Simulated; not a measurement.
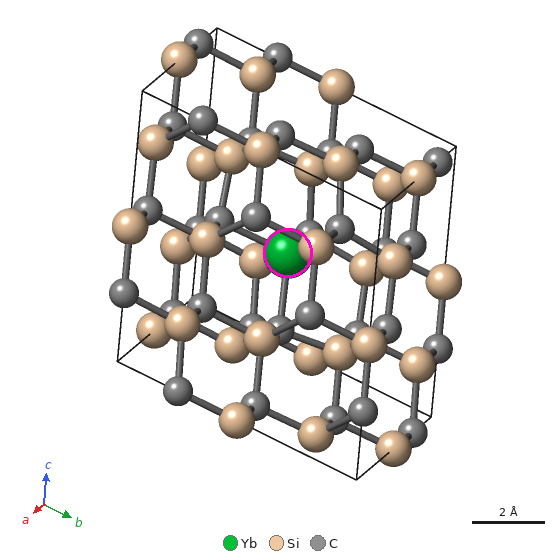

Structure drawing (ball-and-stick), viewed slightly off an axis. The supercell is drawn as a box. The host is SiC, in a cell of 32 sites, and the cell is neutral. A ring marks the defect's site.

Identify the point defect.

Answer. Ytterbium on a silicon site (a substitutional impurity). It is bonded to four C in a tetrahedral arrangement at about 2.2 Å.

The atoms were relaxed in the host's cell with the program, DFT PBE+U, scalar-relativistic, plane waves, PAW.

Timing: the PBE+U relaxation behind this (32 atoms in its input) needed 5.8 min (wall time) on 8 threads of Arm Neoverse V2, with a peak memory of 1.6 GiB. The machine was shared, and the program was a development build.
